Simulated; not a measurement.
Input file:

```
crystal:
  lattice:
    - [-5.5004980758, 5.5004980758, 0.0]
    - [0.0, 5.5004980758, -5.5004980758]
    - [-5.5004980758, 0.0, -5.5004980758]
  atoms:
    - { symbol: Si, position: [0.1264522033, 0.1264522033, 0.6206433901] }
    - { symbol: Si, position: [0.0, 0.5, 0.0] }
    - { symbol: Si, position: [0.5, 0.0, 0.5] }
    - { symbol: Si, position: [0.0, 0.5, 0.5] }
    - { symbol: Si, position: [0.5, 0.0, 0.0] }
    - { symbol: Si, position: [0.0, 0.0, 0.5] }
    - { symbol: Si, position: [0.5421465194, 0.5421465194, 0.0402104419] }
    - { symbol: Si, position: [0.6264522033, 0.6264522033, 0.6264522033] }
    - { symbol: Si, position: [0.1264522033, 0.1264522033, 0.1264522033] }
    - { symbol: Si, position: [0.6264522033, 0.1206433901, 0.6264522033] }
    - { symbol: Si, position: [0.1264522033, 0.6206433901, 0.1264522033] }
    - { symbol: Si, position: [0.1206433901, 0.6264522033, 0.6264522033] }
    - { symbol: Si, position: [0.6206433901, 0.1264522033, 0.1264522033] }
    - { symbol: Ge, position: [0.0, 0.0, 0.0] }
    - { symbol: Ge, position: [0.5, 0.5, 0.5] }
basis:
  ecutwfc: 420
kpoints:
  mp_grid: { grid: [4, 4, 4] }
hamiltonian:
  xc: pbe
  pseudopotentials: { kind: paw, paw: { folder: soft_1 } }
scf:
  occupations: { method: gaussian, width: 0.05 }
output:
  forces: true
  stress: true
  eigenvalues: true
  write_density: true
  write_potential: true
  elf: true
  volumetric_format: npy
```

Launched as:

```sh
dft run input.yaml --threads 4 --pin off --max-ram 8192MiB --backend cpu --events-out ev --progress --plain --runs-dir out
```

A point of a scan over the structure, not its minimum; changed on purpose from its base cell (Si vacancy; atom 7 moved 0.333 of the way to it and +0.000 A across, host rigid); not relaxed (largest force 1.5 eV/Å); computed pressure about −3 GPa in this cell; PAW files of the earlier set (soft_1).

Theory: DFT PBE, scalar-relativistic, plane waves, PAW.

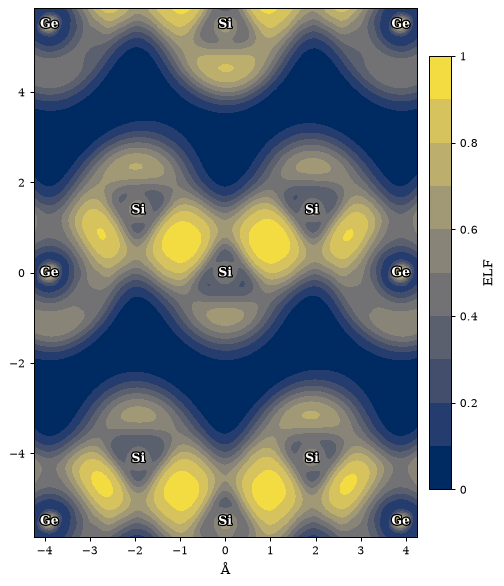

Si$_{13}$Ge$_{2}$ (cell with a defect). ELF on the (101̄) plane of the calculation cell.

In a PAW calculation such maps are meaningful between the atoms, not at the nuclei.

Q: Interpret the plot.

A: The section cuts through Si and Ge sites.
Si–Si (2.37 Å): the ELF peaks at about 0.95 between the atoms.
Si–Ge (2.41 Å): the ELF peaks at about 0.90 between the atoms.
The features right at Ge lie inside the PAW spheres, where the map follows smoothed inner orbitals and isn't to be read closely.

Cost: a run of the PBE single point behind this (15 atoms in its input) needed 16 s of wall time on 4 threads of Arm Neoverse V1, with a peak memory of 0.92 GiB. The machine was shared, and the program was a development build.
